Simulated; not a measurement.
Te$_{2}$Pt: several calculations on one system

## 1. Relaxation

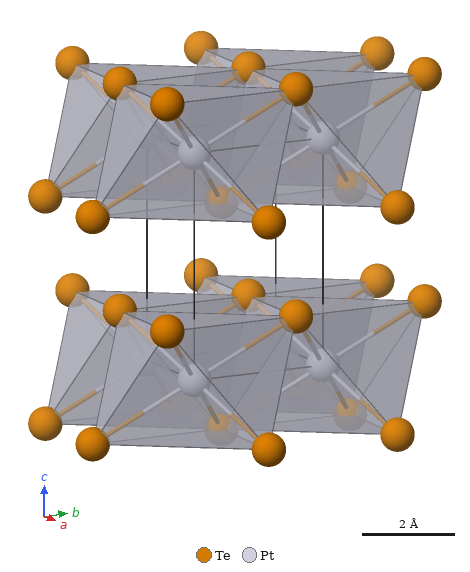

Starting structure of crystalline Te2Pt (set up in P-3m1). Style: polyhedral. Shown: the cell of the calculation, slightly off an axis.

Case: equal strain along all axes, cell held, atoms relaxed: -2.0 %.

Level of theory: DFT PBE+D3(BJ), scalar-relativistic, plane waves, PAW.

Input file:
```yaml
crystal:
  lattice:
    - [3.9722745763, 0.0, 0.0]
    - [-1.9861372881, 3.4400906938, 0.0]
    - [0.0, 0.0, 4.9891435845]
  atoms:
    - { symbol: Te, position: [0.3333333333, 0.6666666667, 0.2670610889] }
    - { symbol: Te, position: [0.6666666667, 0.3333333333, 0.7329389111] }
    - { symbol: Pt, position: [0.0, 0.0, 0.0] }
basis:
  ecutwfc: 420
kpoints:
  mp_grid: { grid: [12, 12, 8] }
hamiltonian:
  xc: pbe
  dispersion: d3bj
scf:
  occupations: { method: gaussian, width: 0.1 }
output:
  forces: true
  stress: true
  eigenvalues: true
relax:
  adjacent_minimum: "off"
  f_tol: 0.008
  max_steps: 40
```

> Predict the outcome.

The largest moves, 0.042 Å, are those of Te1 and Te2. Te2 goes along −c. Pt stays in place. The cell stays as it was. Some distances before and after: Te1–Pt3 2.652 → 2.674 Å. The space group stays P-3m1 (No. 164). After 2 accepted moves (3 points after the start) the energy has fallen by 23.8 meV per cell of the calculation. Largest force component: 0.58 eV/Å at the start, 0.0015 eV/Å at the end. The line search rejected the trial step at point 1 of the run, counted from 0. The run took roughly 90 core-seconds on a shared host.

## 2. Relaxation

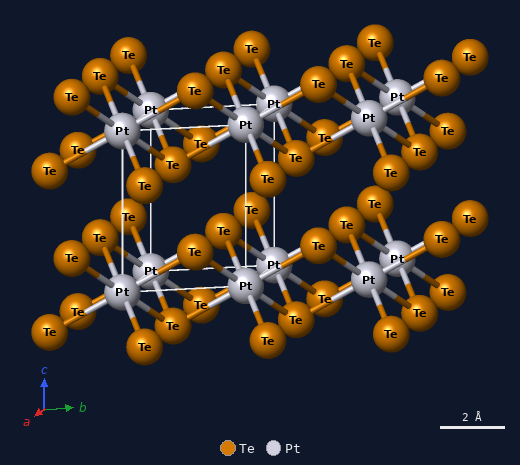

Starting structure of a crystal of Te2Pt (set up in P-3m1). A ball-and-stick model of the cell of the calculation, repeated 1 × 2 × 1 with one cell outlined, seen slightly off an axis.

These are results of an electronic-structure code, DFT PBE+D3(BJ), scalar-relativistic, plane waves, PAW, not measurements.

Input file:
```yaml
crystal:
  lattice:
    - [4.0516024612, 0.0, 0.0]
    - [-2.0258012306, 3.5087906574, 0.0]
    - [0.0, 0.0, 5.1295197507]
  atoms:
    - { symbol: Te, position: [0.3333333333, 0.6666666667, 0.2656979863] }
    - { symbol: Te, position: [0.6666666667, 0.3333333333, 0.7343020137] }
    - { symbol: Pt, position: [0.0, 0.0, 0.0] }
basis:
  ecutwfc: 420
kpoints:
  mp_grid: { grid: [12, 12, 8] }
hamiltonian:
  xc: pbe
  dispersion: d3bj
scf:
  occupations: { method: gaussian, width: 0.1 }
output:
  forces: true
  stress: true
  eigenvalues: true
relax:
  adjacent_minimum: "off"
  f_tol: 0.005
  max_steps: 80
  cell: { stress_tol: 0.05 }
```

Predict the outcome.

Answer. Over 3 accepted moves (5 points after the start) the energy falls by 0.3 meV per atom. Largest force component: 0.015 eV/Å at the start, 0.00014 eV/Å at the end. The pressure goes from −0.28 to 0.00 GPa. The line search rejected the trial step at point 1 of the run, counted from 0. At 1 point the geometry stayed and the basis and grid were re-selected for the new cell (energy shift of less than 0.05 meV per atom at most each time). The largest moves relative to the cell, 0.007 Å, are those of Te1 and Te2. Te2 goes along −c. Pt stays in place. Cell: a = b 4.052 → 4.053 Å (0.0 %), c 5.130 → 5.091 Å (−0.8 %). Volume −0.7 %. The space group stays P-3m1 (No. 164).

## 3. Series

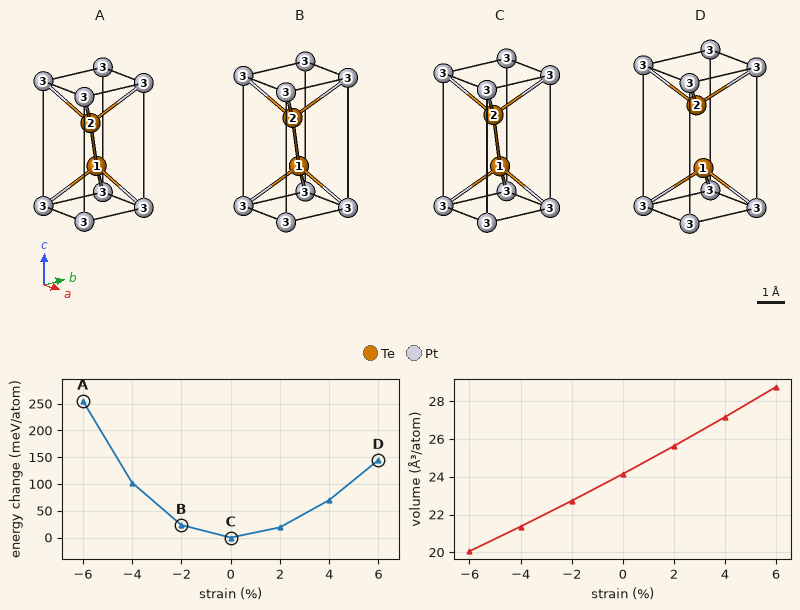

Members of a series of calculations on a crystal of Te2Pt (set up in P-3m1), marked on the first curve. The picture is a ball-and-stick view of the cell of the calculation, seen slightly off an axis.

Computed with an electronic-structure code, DFT PBE+D3(BJ), scalar-relativistic, plane waves, PAW. Settings: plane-wave cutoff 420 eV; k-point mesh 12 × 12 × 8; occupations gaussian; smearing width 0.1 eV; no spin polarisation.

> Which kind of strain is it, and how does the structure respond?

Equal strain along all axes, cell held, atoms relaxed. A (strain −6.0 %): energy change 256 meV/atom, volume 20.05 Å³ per atom. B (strain −2.0 %): energy change 23.5 meV/atom, volume 22.73 Å³ per atom. C (strain 0.0 %): energy change 0.0 meV/atom, volume 24.15 Å³ per atom. D (strain 6.0 %): energy change 145 meV/atom, volume 28.76 Å³ per atom. The rest compares A with D. The volume changes by +43.4 %, with a = b 3.810 → 4.297 Å (+12.8 %), c 4.786 → 5.396 Å (+12.8 %). Some distances before and after: Te–Te 2.988 → 3.766 Å, Pt–Te 2.598 → 2.792 Å, Te–Te 3.532 → 3.566 Å.

Hardware for the timed runs behind this: 1 to 2 threads of Arm Neoverse V1 (where recorded). Some machines were shared with other jobs. The program was a development build.
